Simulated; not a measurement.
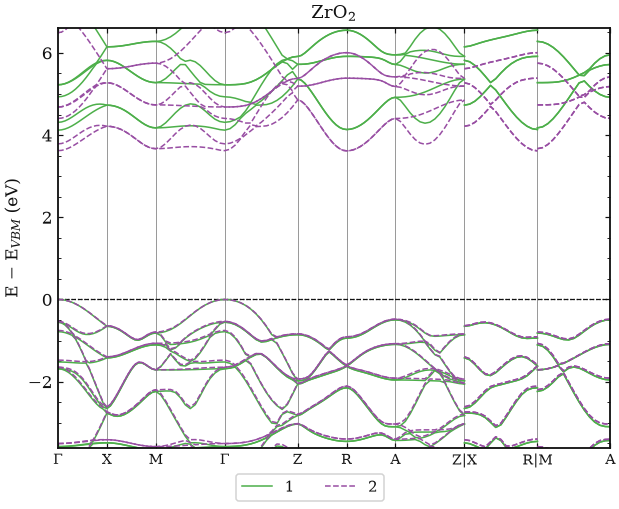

Band structures of rutile-type ZrO₂, space group P4_2/mnm (No. 136), 6 atoms in the cell (a = 4.868 Å, c = 3.259 Å (tetragonal axes)), by two methods on the same cell. Each is counted from its own valence-band top.

> Which curve is which? The methods: r2SCAN, PBE.

1 is r2SCAN; 2 is PBE. r2SCAN gives a gap of 4.12 eV along the path and PBE gives a gap of 3.62 eV along the path.

Settings. r2SCAN: built-in PAW, no spin polarisation, no spin-orbit coupling, 6×6×8 k mesh, 500 eV cutoff, Fermi-Dirac smearing of 0.05 eV. PBE: built-in PAW, no spin polarisation, no spin-orbit coupling, 5×5×6 k mesh, 420 eV cutoff, Fermi-Dirac smearing of 0.05 eV.

LDA, GGA and most meta-GGA functionals understate gaps. The usual form of ZrO2 is monoclinic. r2SCAN: the PAW data sets were made with another functional.

Wall times with 6 atoms in the input: PBE band structure, 9.2 s on 2 threads of Arm Neoverse V2; r2SCAN band structure, 18 s on one thread of Intel Xeon at 2.3 GHz. Each time covers all that its run computed. The hosts were shared with other jobs. The program was a development build.
